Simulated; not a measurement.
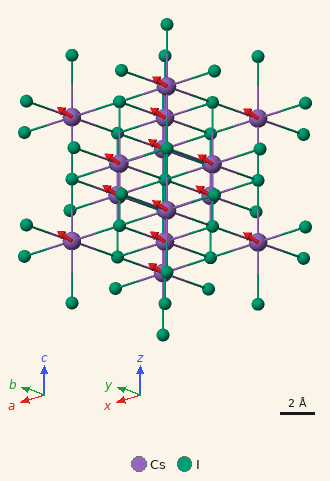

A crystal of CsI (Fm-3m): the whole Cs sublattice is shifted rigidly, along Cartesian [1 1 1], all else fixed. The picture shows the reference cell. The red arrows give the direction of positive displacement. A ball-and-stick model of the conventional cell (4 times the calculation's cell), seen from a free direction. Lengths and directions refer to the drawn axes.

Method: DFT r2SCAN, scalar-relativistic, plane waves, PAW. Settings: plane-wave cutoff 500 eV; k-point mesh 6 × 6 × 6; occupations gaussian; smearing width 0.05 eV; no spin polarisation. Energies (free energies at the smearing named) are counted from the cell as listed in its source, which wasn't relaxed.

```
CELL_PARAMETERS angstrom
0.00000 3.90508 3.90508
3.90508 0.00000 3.90508
3.90508 3.90508 0.00000
ATOMIC_POSITIONS crystal
Cs 0.00000 0.00000 0.00000
I 0.50000 0.50000 0.50000
```

> Predict the energy profile (the displacement: −0.300, −0.150, 0.000, 0.075, 0.225 Å).

| displacement (Å) | E − E(ref) (meV/cell) |
| --- | --- |
| −0.300 | 39.6 |
| −0.150 | 9.9 |
| 0.000 | 0.0 |
| 0.075 | 2.5 |
| 0.225 | 22.3 |

Of the computed points the lowest is at the displacement 0.00 Å, 0.0 meV/cell. At the ends of the scan the energy is 39.6 meV/cell (−0.30 Å) and 22.3 meV/cell (0.225 Å). A fit over the points gives a curvature at zero of about 0.88 eV/Å² per cell. At the highest point the shortest interatomic distance is 3.74 Å, against 3.90 Å in the reference. The distortion takes the space group from Fm-3m to R3m.

As a plot:

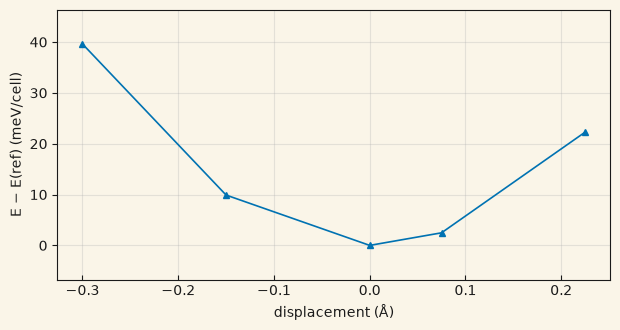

Timing: 5 of the runs behind this (r2SCAN single point; inputs of 2 atoms) took 7.2 to 20 s of wall time each (median 18 s), on one thread (processor not recorded). Launch command: `dft run input.yaml --threads 1 --pin off --max-ram 1228MiB --backend cpu --events-out ev --progress --plain --runs-dir out`. The program was a development build.
